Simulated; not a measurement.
Single-point calculation of Mg$_{7}$O$_{8}$ (part 2 of 2)

Mg$_{7}$O$_{8}$ (slab, 15 atoms in the cell); DFT, r2SCAN, plane waves, PAW, no spin polarisation; cutoff 500 eV, 9×9×1 k-mesh, Methfessel–Paxton smearing of 2 eV. The structure derives from an entry of the Crystallography Open Database. Some settings of this run were made unusual or wrong on purpose.

Geometry of the input (Å; fractional positions):
```
2.9728  0.0000  0.0000
-1.4864  2.5745  0.0000
0.0000  0.0000  31.9911
O  0.3333  0.6667  0.2344
Mg 0.6667  0.3333  0.2724
O  0.0000  0.0000  0.3103
Mg 0.3333  0.6667  0.3483
O  0.6667  0.3333  0.3862
Mg 0.0000  0.0000  0.4241
O  0.3333  0.6667  0.4621
Mg 0.6667  0.3333  0.5000
O  0.0000  0.0000  0.5379
Mg 0.3333  0.6667  0.5759
O  0.6667  0.3333  0.6138
Mg 0.0000  0.0000  0.6517
O  0.3333  0.6667  0.6897
Mg 0.6667  0.3333  0.7276
O  0.0000  0.0000  0.7656
```

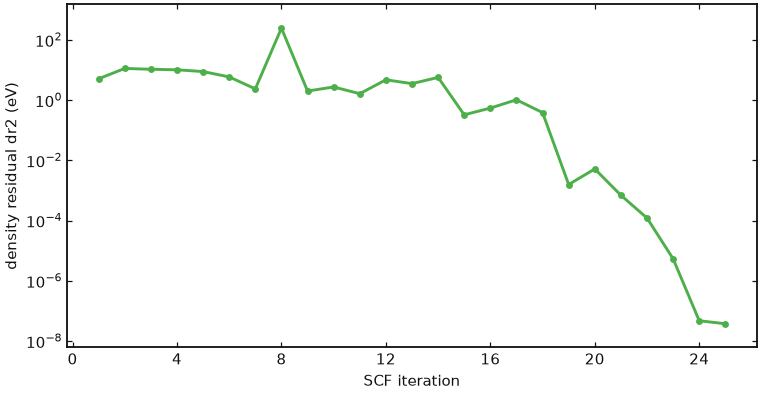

Convergence of the self-consistent field: density residual dr2 against the SCF iteration. The residual falls unevenly and jumps up by a factor of two or more 4 times on the way down.

```
SCF converged after 25 iterations
Stability not checked: this state was not tested for a lower state beside it, because cold or Methfessel-Paxton smearing, or corrected tetrahedra, fill the levels in a way that the test cannot read (fill_not_monotonic; see scf.lower_state_search)
Free energy (F): -18049.262825 eV
Harris-Foulkes:  -18049.262825 eV  (|F-HF|=3.61e-8)
Internal energy: -18049.782979 eV  (E = F + TS)
E sigma→0 (E₀):  -18049.392863 eV
Entropy (-TS):   0.520155 eV (34.677 meV/atom)
Fermi energy:    0.478783 eV
Dipole field:    D = -0.000001 V/Å  (p = -0.000001 e·Å, saw-weighted, corrected)
Work function:   Φ+ = 9.4782 eV   Φ− = 9.4782 eV
Levels:          The Fermi level and band energies are counted from a zero that moves with the ramp; work functions are not
--- Per-component energies (eV) ---
  E_band       = -3105.133854
  E_kinetic    = 1959.244535
  E_local      = -182014.243052  (includes V_loc(G=0)·N_el)
  E_nonlocal   = 1046.695476
  E_hartree    = 88779.670869
  E_xc         = -789.974262
  E_vxc        = -1141.728352  (∫ρ·V_xc dr)
  E_paw        = -3349.020904  (= ΣΔE_a)
  E_vpaw       = -589.825199  (= ΣTr[D̂ρ^β])
  E_aug_tail   = 0.008212  (compensation charges beyond the density's cutoff)
  E_vtau       = 75.304980  (kinetic-family band-sum trace: ∫τ·v_τ [+ j·A + Jᵃ·Aᵃ] dr)
  E_efield     = 0.000000  (sawtooth field / dipole correction)
  E_vefield    = 0.000000  (∫n·V_field dr)
  E_ewald      = 76318.275132
  E_core_change = -0.438984  (= ΣΔE_core)
  E_smearing   = 0.520155  (= −TS)
  E_closure    = 0.000000  (closes the sum)
  Σ components = -18049.262825   (vs F -18049.262825, Δ=0.00e0)
--- Forces (eV/Å), atoms counted from 1 ---
  atom   1  O      0.00000000     0.00000000     1.38641426
  atom   2  Mg    -0.00000000    -0.00000000    -1.34987702
  atom   3  O     -0.00000000    -0.00000000    -0.00043914
  atom   4  Mg     0.00000000     0.00000000     0.05868433
  atom   5  O     -0.00000000    -0.00000000    -0.06157603
  atom   6  Mg     0.00000000     0.00000000     0.01132735
  atom   7  O     -0.00000000    -0.00000000    -0.00490528
  atom   8  Mg     0.00000000    -0.00000000     0.00000011
  atom   9  O      0.00000000     0.00000000     0.00490552
  atom  10  Mg    -0.00000000    -0.00000000    -0.01132642
  atom  11  O      0.00000000     0.00000000     0.06157548
  atom  12  Mg    -0.00000000    -0.00000000    -0.05868482
  atom  13  O      0.00000000     0.00000000     0.00043863
  atom  14  Mg     0.00000000     0.00000000     1.34987721
  atom  15  O     -0.00000000    -0.00000000    -1.38641460
  max |Σ_I F_I| component: 4.14e-7 eV/Å
--- Stress (GPa, compression-positive) ---
        0.022194       0.000000       0.000000
        0.000000       0.022194      -0.000000
        0.000000      -0.000000      -2.654313
  P = ⅓ Tr σ = -0.8700 GPa (-8.700 kbar)
--- Band table (eV; the first three rows and the last of 12) ---
  k-point 0: bands = ["-75.2124", "-75.2124", "-75.1465", "-75.1455", "-75.1365", "-74.8815", "-74.8815", "-40.3468", "-40.3458", "-40.2998", "-40.2998", "-40.2998", "-40.2998", "-40.2941", "-40.2659", "-40.2349", "-40.2332", "-40.2332", "-40.2323", "-40.2323", "-40.2233", "-40.2233", "-39.9825", "-39.9825", "-39.9776", "-39.9776", "-39.9776", "-39.9776", "-18.4837", "-18.3695", "-18.1502", "-17.8675", "-17.5698", "-17.3180", "-16.7065", "-16.7056", "-4.7581", "-4.3273", "-3.6370", "-2.7878", "-1.8797", "-1.0219", "-0.9552", "-0.9552", "-0.9022", "-0.9022", "-0.7797", "-0.7797", "-0.6239", "-0.6239", "-0.4647", "-0.4647", "-0.3670", "-0.3346", "-0.3346", "-0.1975", "0.5200", "0.5200", "0.5200", "0.5200", "5.6516", "6.2670", "7.0641", "7.8081", "8.3208", "8.5514", "9.5557", "9.5923", "10.2486", "10.7383", "11.4213", "12.4693", "13.3140", "13.4076", "13.5540", "13.8674", "14.1293", "15.1922", "15.4045", "16.5527", "16.6979", "16.6979", "16.7321", "16.9845", "16.9845", "17.3223", "17.3223", "17.3252", "17.3252", "17.4534", "17.4534", "17.5153", "17.5153", "18.3721", "20.0861", "20.0861", "20.1078", "20.1078"]
  k-point 1: bands = ["-75.2117", "-75.2117", "-75.1457", "-75.1449", "-75.1359", "-74.8809", "-74.8809", "-40.3444", "-40.3436", "-40.3081", "-40.3078", "-40.3015", "-40.3015", "-40.2913", "-40.2656", "-40.2419", "-40.2403", "-40.2354", "-40.2340", "-40.2328", "-40.2298", "-40.2245", "-39.9852", "-39.9852", "-39.9810", "-39.9810", "-39.9793", "-39.9793", "-18.3673", "-18.2602", "-18.0526", "-17.7852", "-17.5051", "-17.2698", "-16.6514", "-16.6508", "-4.5988", "-4.2067", "-3.5818", "-2.8314", "-2.0791", "-1.4963", "-1.3788", "-1.2778", "-1.1253", "-1.0439", "-1.0366", "-0.9902", "-0.8669", "-0.8148", "-0.7103", "-0.5835", "-0.5502", "-0.4193", "-0.2877", "-0.2541", "0.1876", "0.1941", "0.4559", "0.4559", "6.2803", "6.8175", "7.5592", "8.2979", "8.8485", "9.1168", "9.9147", "9.9657", "10.5680", "11.0458", "11.6792", "12.6718", "13.0139", "13.1331", "13.3374", "13.6941", "13.9805", "14.5330", "14.9654", "15.7080", "16.1467", "16.4150", "16.6486", "16.7871", "16.9907", "17.0216", "17.1726", "17.2968", "17.3715", "17.6399", "17.6894", "17.7644", "17.9579", "18.7192", "18.8881", "19.0442", "19.6564", "19.9528"]
  k-point 2: bands = ["-75.2100", "-75.2100", "-75.1439", "-75.1432", "-75.1345", "-74.8793", "-74.8793", "-40.3386", "-40.3383", "-40.3276", "-40.3275", "-40.3059", "-40.3059", "-40.2862", "-40.2691", "-40.2584", "-40.2575", "-40.2435", "-40.2406", "-40.2381", "-40.2337", "-40.2276", "-40.0043", "-40.0043", "-39.9835", "-39.9835", "-39.9772", "-39.9772", "-18.0531", "-17.9673", "-17.7934", "-17.5709", "-17.3409", "-17.1513", "-16.5073", "-16.5071", "-4.1760", "-3.9291", "-3.5632", "-3.1766", "-2.8334", "-2.5698", "-2.3392", "-2.2624", "-1.9385", "-1.5250", "-1.2581", "-1.2032", "-1.1214", "-1.0787", "-0.9207", "-0.7958", "-0.7593", "-0.6462", "-0.6273", "-0.6219", "-0.2104", "-0.1961", "0.2975", "0.2975", "7.5530", "7.9690", "8.5988", "9.3052", "9.9240", "10.2917", "10.8071", "10.8658", "11.3855", "11.6911", "12.0515", "12.2391", "12.6251", "12.8548", "13.0236", "13.1914", "13.4814", "13.6342", "14.5001", "14.6415", "14.9941", "15.5836", "15.9690", "16.3727", "16.7795", "17.2379", "17.4504", "17.5538", "17.7749", "17.8957", "18.3571", "18.4335", "18.5029", "18.5586", "18.8061", "18.9823", "19.0624", "19.1996"]
  k-point 11: bands = ["-75.2061", "-75.2061", "-75.1394", "-75.1394", "-75.1312", "-74.8753", "-74.8753", "-40.3458", "-40.3458", "-40.3454", "-40.3454", "-40.3255", "-40.3255", "-40.2832", "-40.2818", "-40.2818", "-40.2756", "-40.2678", "-40.2678", "-40.2480", "-40.2480", "-40.2411", "-40.0218", "-40.0218", "-40.0216", "-40.0216", "-39.9682", "-39.9682", "-17.1150", "-17.1150", "-17.0252", "-17.0252", "-17.0091", "-17.0091", "-16.1229", "-16.1229", "-3.8096", "-3.8096", "-3.8070", "-3.6358", "-3.6358", "-3.6051", "-3.3754", "-3.2172", "-3.2172", "-2.9549", "-2.9082", "-2.9082", "-2.1498", "-2.1498", "-1.6198", "-1.5051", "-1.4302", "-1.4302", "-1.2144", "-1.1888", "-0.9030", "-0.9030", "-0.2699", "-0.2699", "11.1036", "11.1780", "11.1780", "11.2391", "11.5454", "11.5454", "12.1011", "12.1011", "12.8491", "12.9527", "12.9527", "12.9854", "13.5061", "13.5061", "13.6141", "13.6141", "13.6466", "13.9061", "13.9061", "14.1326", "14.1504", "16.2310", "16.2338", "16.6921", "16.6921", "17.5319", "17.5319", "17.7489", "17.8358", "17.8358", "17.8711", "18.1154", "18.1155", "18.3857", "18.5499", "18.5499", "18.6880", "19.1757"]
```

## What the run reported

```json
{"quantity": "outcome", "value": "converged"}
{"quantity": "electrons treated", "value": "118"}
{"quantity": "free energy", "value": "−18049.2628 eV"}
{"quantity": "Fermi energy", "value": "0.479 eV"}
{"quantity": "gap on the k-point mesh", "value": "none (metallic)"}
{"quantity": "largest force (length of the vector)", "value": "1.386 eV/Å"}
{"quantity": "hardware", "value": "1 thread of Intel Xeon Gold (Sapphire Rapids), 64 GiB of memory available, shared host"}
{"quantity": "wall time", "value": "54 s"}
{"quantity": "peak memory", "value": "1.1 GiB"}
```

## Diagnosis

The input was spoiled on purpose: a smearing of electronvolts (`scf.occupations`). So wide a smearing fills empty bands and washes out gaps and moments. The run converged all the same; its numbers are those of the faulty input and shouldn't be used.
